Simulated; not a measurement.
**A series of single points on YbAl₃**

System: YbAl₃ (4 atoms in the cell).
Method: Kohn-Sham DFT of a periodic cell, PBEsol, built-in PAW, spin-polarised.

The 6 runs differ only in the geometry, by an even scaling of the cell at fixed fractional positions. The structure derives from a Materials Project entry.

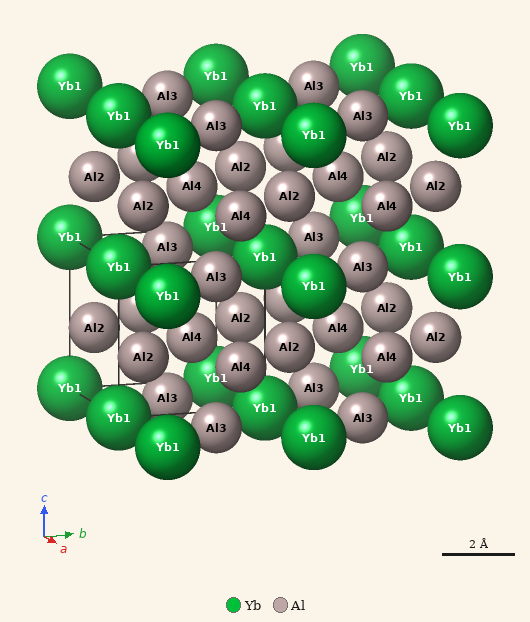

Figure 1. The structure of run 4 (spheres-only view of the cell of the calculation, repeated 2 × 2 × 2, seen slightly off an axis; atoms are numbered from 1 in the order of the input).

### Input of run 4
```yaml
crystal:
  lattice:
    - [4.2921, 0.0, 0.0]
    - [0.0, 4.2921, 0.0]
    - [0.0, 0.0, 4.2921]
  atoms:
    - { symbol: Yb, position: [0.0, 0.0, 0.0], spin: 1.0 }
    - { symbol: Al, position: [0.5, 0.0, 0.5] }
    - { symbol: Al, position: [0.5, 0.5, 0.0] }
    - { symbol: Al, position: [0.0, 0.5, 0.5] }
hamiltonian:
  xc: pbesol
  pseudopotentials: { kind: paw }
magnetization:
  spin_polarized: true
kpoints:
  mp_grid: { grid: [6, 6, 6] }
scf:
  occupations: { method: fermi_dirac, width: 0.05 }
output:
  forces: true
  stress: true
  eigenvalues: true
```

Command:
```bash
dft run input.yaml --threads 2 --pin off --max-ram 5632MiB --backend cpu --events-out ev --progress --plain --runs-dir out
```

Run 2 differs from it as follows:
```diff
-    - [4.2921, 0.0, 0.0]
-    - [0.0, 4.2921, 0.0]
-    - [0.0, 0.0, 4.2921]
+    - [4.2340915377, 0.0, 0.0]
+    - [0.0, 4.2340915377, 0.0]
+    - [0.0, 0.0, 4.2340915377]
```

### Results, with one run withheld

```tsv
run	volume per atom (Å³)	free energy per atom, from the lowest run given (meV)	pressure (GPa)
1	18.581	0.00	−1.19
2	18.977	?	?
3	19.372	12.75	−3.87
4	19.767	23.72	−4.99
5	20.163	37.30	−5.99
6	20.558	53.20	−6.88
```

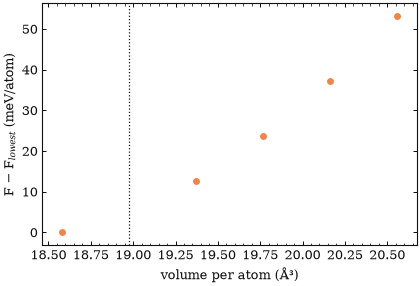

Figure 2. Free energy per atom of the runs given; the dotted line marks run 2.

Estimate the energy of run 2 from the others.

A cubic polynomial in V^(−2/3) (the Birch–Murnaghan form), fitted to the 5 runs given, misses them by at most 0.01 meV per atom. With x = V^(−2/3) − 0.13724 Å⁻², it reads F = 20.732 − 6341.4 x + 4.5507e+05 x² + 6.8899e+05 x³ (meV per atom). At run 2 it gives 4.73 meV per atom, and the run itself gives 4.73. The slope of the fit gives a pressure −dF/dV of −2.61 GPa there, and the run prints −2.61 GPa. The fit has no minimum inside this range.

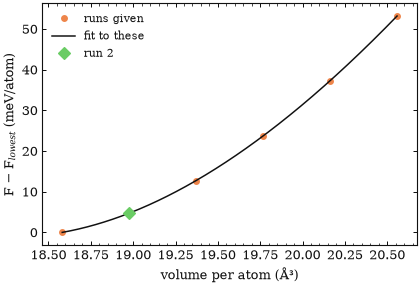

Figure 3. The fit and the withheld run.

### Output, shortened to warnings, some set-up lines, iterations and results (run 2)
```
Warning: where an SCF of this run starts from atoms to list the orders of its open shells, Yb (site 0, from 0) starts with 0.44 μB on its 4f shell and 0.44 μB on its 5d shell, in the place of the 1.00 μB that the deck gives it: its open shells can hold no more by Hund's first rule. To start from spheres of the given moment, type scf.initial_density.shell_occupations: []
WARN: the starting moments were not kept: the SCF closed with an absolute magnetisation of 3.6e-6 μB, where they sum to 1 μB in size (1 site). That is at most 0.1 of that sum. Measured as dr2_m measures the in/out step, that magnetisation stands 2.4e-11 eV from none, at or under the dr2_threshold of 1.0e-7 eV: it is no larger than a step whose dr2_m would equal this threshold. The system may hold …
Basis set: ecut = 420 eV, 1503 PW (Γ), exchange–correlation on 60×60×60 points (8 copies of the dense FFT grid, shifted against one another)
Symmetry: 48 space group operations
k-points: 20 of 216
Initial density: superposition of atomic densities (chi_scale 0.1, normalization cell)
[...]
SCF iter   1: F=—  HF=-15251.913944 eV  |F-HF|=—  |Δ(HF+E_count)|=         —  Δρ=3.72e-2 (↑3.72e-2 ↓1.56e-2)  dr2=8.34e-1  dr2_m=3.58e-1  M=0.106 μB ∫|m|=0.114 μB  β_m=0.30  …
SCF iter   2: F=—  HF=-15251.816191 eV  |F-HF|=—  |Δ(HF+E_count)|=   9.78e-2  Δρ=2.10e-2 (↑2.10e-2 ↓1.63e-2)  dr2=3.57e-1  dr2_m=1.87e-1  M=0.086 μB ∫|m|=0.094 μB  β_m=0.47  …
SCF iter   3: F=—  HF=-15251.736443 eV  |F-HF|=—  |Δ(HF+E_count)|=   7.97e-2  Δρ=1.62e-2 (↑1.62e-2 ↓6.22e-3)  dr2=2.44e-1  dr2_m=4.64e-2  M=0.046 μB ∫|m|=0.053 μB  β_m=0.51  …
SCF iter   4: F=—  HF=-15251.648752 eV  |F-HF|=—  |Δ(HF+E_count)|=   8.77e-2  Δρ=1.90e-3 (↑1.72e-3 ↓1.90e-3)  dr2=1.19e-2  dr2_m=1.66e-5  M=0.001 μB ∫|m|=0.004 μB  β_m=0.76  …
SCF iter   5: F=—  HF=-15251.644447 eV  |F-HF|=—  |Δ(HF+E_count)|=   4.31e-3  Δρ=1.18e-3 (↑1.18e-3 ↓2.56e-4)  dr2=7.12e-4  dr2_m=3.10e-4  M=-0.004 μB ∫|m|=0.004 μB  β_m=0.75  …
SCF iter   6: F=—  HF=-15251.644519 eV  |F-HF|=—  |Δ(HF+E_count)|=   7.20e-5  Δρ=1.92e-4 (↑1.92e-4 ↓1.00e-4)  dr2=7.37e-5  dr2_m=7.06e-6  M=-0.000 μB ∫|m|=0.001 μB  β_m=0.88  …
SCF iter   7: F=—  HF=-15251.644533 eV  |F-HF|=—  |Δ(HF+E_count)|=   1.49e-5  Δρ=3.95e-5 (↑3.95e-5 ↓3.56e-5)  dr2=4.02e-6  dr2_m=6.37e-9  M=0.000 μB ∫|m|=0.000 μB  β_m=0.94  …
SCF iter   8: F=—  HF=-15251.644540 eV  |F-HF|=—  |Δ(HF+E_count)|=   6.07e-6  Δρ=6.67e-6 (↑5.95e-6 ↓6.67e-6)  dr2=2.88e-8  dr2_m=2.03e-8  M=-0.000 μB ∫|m|=0.000 μB  β_m=0.95  …
SCF iter   9: F=—  HF=-15251.644539 eV  |F-HF|=—  |Δ(HF+E_count)|=   5.99e-8  Δρ=9.29e-7 (↑7.82e-7 ↓9.29e-7)  dr2=1.64e-9  dr2_m=2.90e-11  M=0.000 μB ∫|m|=0.000 μB  β_m=0.97  …
SCF iter  10: F=-15251.644539 eV  HF=-15251.644539 eV  |F-HF|=3.91e-8  |Δ(HF+E_count)|=  4.00e-10  Δρ=3.16e-6 (↑2.83e-6 ↓3.16e-6)  dr2=2.77e-8  dr2_m=1.97e-11  M=0.000 μB …
SCF 1 converged in 10 iterations: F = -15251.644539 eV  dr2 = 2.77e-8
WARN: the starting moments were not kept: the SCF closed with an absolute magnetisation of 3.6e-6 μB, where they sum to 1 μB in size (1 site). That is at most 0.1 of that sum. Measured as dr2_m measures the in/out step, that magnetisation stands 2.4e-11 eV from none, at or under the dr2_threshold …
SCF converged after 10 iterations
Magnetization: 0.0000 μB (16.5000 up, 16.5000 down)
Absolute magnetization: 0.0000 μB (∫|ρ↑−ρ↓|, with the PAW one-centre terms)
Spin contamination: 0.0000 ħ² per cell (⟨S²⟩ above its minimum at these occupations)
Per-site moments (μB) at R_I (Å): [(3.283429861768606e-6, 1.2350063708698018), (-4.3910976681264716e-8, 1.2350063708698018), (-4.3910977039471025e-8, 1.2350063708698018), (-4.39109770578198e-8, 1.2350063708698018)]
Free energy (F): -15251.644539 eV
Harris-Foulkes:  -15251.644539 eV  (|F-HF|=3.91e-8)
Internal energy: -15251.624797 eV  (E = F + TS)
E sigma→0 (E₀):  -15251.634668 eV
Entropy (-TS):   -0.019743 eV (-4.936 meV/atom)
Fermi energy:    9.743584 eV
--- Per-component energies (eV) ---
  E_band       = 35.441420
  E_kinetic    = 433.219860
  E_local      = -7185.447840  (includes V_loc(G=0)·N_el)
  E_nonlocal   = 566.630143
  E_hartree    = 3198.788194
  E_xc         = -284.452034
  E_vxc        = -295.792493  (∫ρ·V_xc dr)
[...]
```

Warnings of the run: starting moments were lost or changed.
